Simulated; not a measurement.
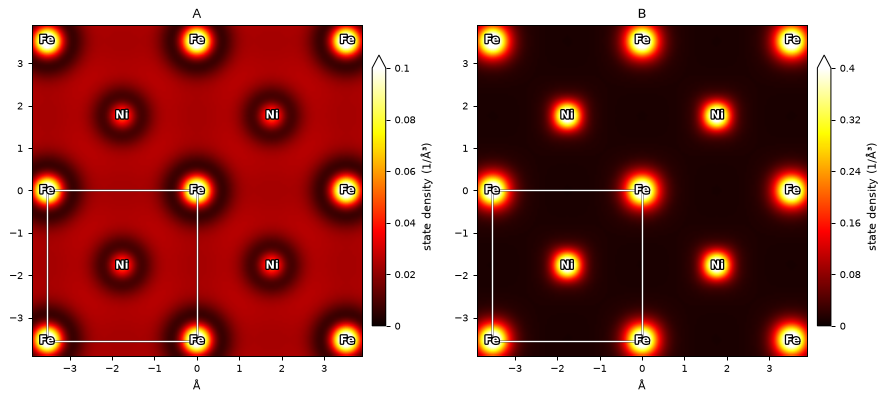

FeNi3: densities of the states in two energy windows, on the (010) plane of the conventional cell.

Space group Pm-3m; spin-polarised. Net moment 4.8 μB in the 4-atom cell of the calculation; not all magnetic orders were tried.

All numbers below come from DFT PBE, scalar-relativistic, plane waves, PAW.

The plotted fields are those of the smooth pseudo-waves, so they aren't physical inside the PAW spheres.

```yaml
crystal:
  lattice:
    - [3.54500, 0.00000, 0.00000]
    - [0.00000, 3.54500, 0.00000]
    - [0.00000, 0.00000, 3.54500]
  atoms:
    - { symbol: Fe, position: [0.00000, 0.00000, 0.00000] }
    - { symbol: Ni, position: [0.00000, 0.50000, 0.50000] }
    - { symbol: Ni, position: [0.50000, 0.00000, 0.50000] }
    - { symbol: Ni, position: [0.50000, 0.50000, 0.00000] }
```

The windows, about the Fermi level, are −9.2 to −6.1 eV and −6.1 to −3.1 eV. Which panel shows which?

Panel A: −9.2 to −6.1 eV, the lower third of the occupied valence band, mainly Ni 4s (70 %) and Fe 4s (25 %).
Panel B: −6.1 to −3.1 eV, the middle third of the occupied valence band, mainly Ni 3d (55 %), Fe 3d (30 %) and Ni 4s (15 %).
The characters are Löwdin shares on a minimal set of atomic orbitals.

Cost: of two timed runs behind this (inputs of 4 atoms), the shorter needed 13 s of wall time and the longer 41 s, on 2 threads of Arm Neoverse N1. Launch command: `dft run input.yaml --threads 2 --pin off --max-ram 4096MiB --backend cpu --events-out ev --progress --plain --runs-dir out`. The hosts were shared, and the program was a development build.
